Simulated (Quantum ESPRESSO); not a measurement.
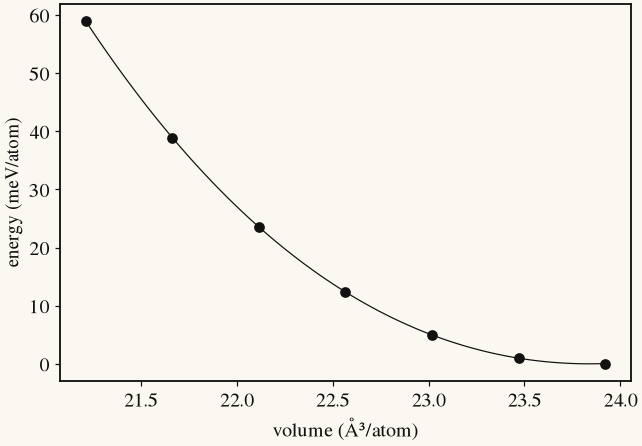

How it was computed, with Quantum ESPRESSO 7.5: plane-wave DFT, no spin polarisation; energies at scaled volumes of the given cell, shape and fractions fixed, counted from the fit's minimum, third-order Birch-Murnaghan fit. Level: PBE.

- k mesh: 2×5×4
- occupations: Fermi–Dirac
- smearing width: 0.05 eV
- potentials: SG15 PBE 1.2
- wave cutoff: 952.4 eV
- density cutoff: 3810 eV

Structure:
```
CELL_PARAMETERS angstrom
10.79000 0.00000 0.00000
0.00000 3.82000 0.00000
0.00000 0.00000 4.38000
ATOMIC_POSITIONS crystal
Se 0.14800 0.25000 0.50300
Se 0.64800 0.25000 0.99700
Se 0.35200 0.75000 0.00300
Se 0.85200 0.75000 0.49700
Ge 0.87900 0.25000 0.10600
Ge 0.37900 0.25000 0.39400
Ge 0.62100 0.75000 0.60600
Ge 0.12100 0.75000 0.89400
```

Energy against volume for GeSe, space group Pnma (No. 62).

A third-order Birch–Murnaghan fit gives V0 = 23.84 Å³/atom, B0 = 52.8 GPa and B′ = 4.5. The energy falls from 58.98 meV/atom at volume 21.21 Å³/atom to 0.05 meV/atom at 23.92 Å³/atom.

Note: the fit and the printed pressures may not fully agree, or the minimum may lie near the end of the range; the atomic fractions, and in a volume scan the shape, are frozen while scaling, which makes layered, chain and framework solids too stiff.

Input file:
```
&CONTROL
  calculation = 'scf'
  prefix = 'pwscf'
  outdir = './tmp'
  pseudo_dir = './pseudo'
  tprnfor = .true.
  tstress = .true.
  disk_io = 'nowf'
/
&SYSTEM
  ibrav = 0
  nat = 8
  ntyp = 2
  ecutwfc = 70
  nbnd = 52
  occupations = 'smearing'
  smearing = 'fd'
  degauss = 0.00367493
/
&ELECTRONS
  conv_thr = 1.6d-09
  electron_maxstep = 120
  mixing_beta = 0.5
/
ATOMIC_SPECIES
Se    78.9710 Se_ONCV_PBE-1.2.upf
Ge    72.6300 Ge_ONCV_PBE-1.2.upf
CELL_PARAMETERS angstrom
  10.7900000000    0.0000000000    0.0000000000
   0.0000000000    3.8200000000    0.0000000000
   0.0000000000    0.0000000000    4.3800000000
ATOMIC_POSITIONS crystal
Se     0.1480000000    0.2500000000    0.5030000000
Se     0.6480000000    0.2500000000    0.9970000000
Se     0.3520000000    0.7500000000    0.0030000000
Se     0.8520000000    0.7500000000    0.4970000000
Ge     0.8790000000    0.2500000000    0.1060000000
Ge     0.3790000000    0.2500000000    0.3940000000
Ge     0.6210000000    0.7500000000    0.6060000000
Ge     0.1210000000    0.7500000000    0.8940000000
K_POINTS automatic
2 5 4 0 0 0
```

Command:
```bash
OMP_NUM_THREADS=1 mpirun -n 2 pw.x -nk 2 -in pw.in > pw.out
```

Time and hardware: the PBE equation of state behind this (8 atoms in its input) took 16 min on 2 MPI ranks of Arm Neoverse V1. The host was shared with other jobs, which can slow a run.
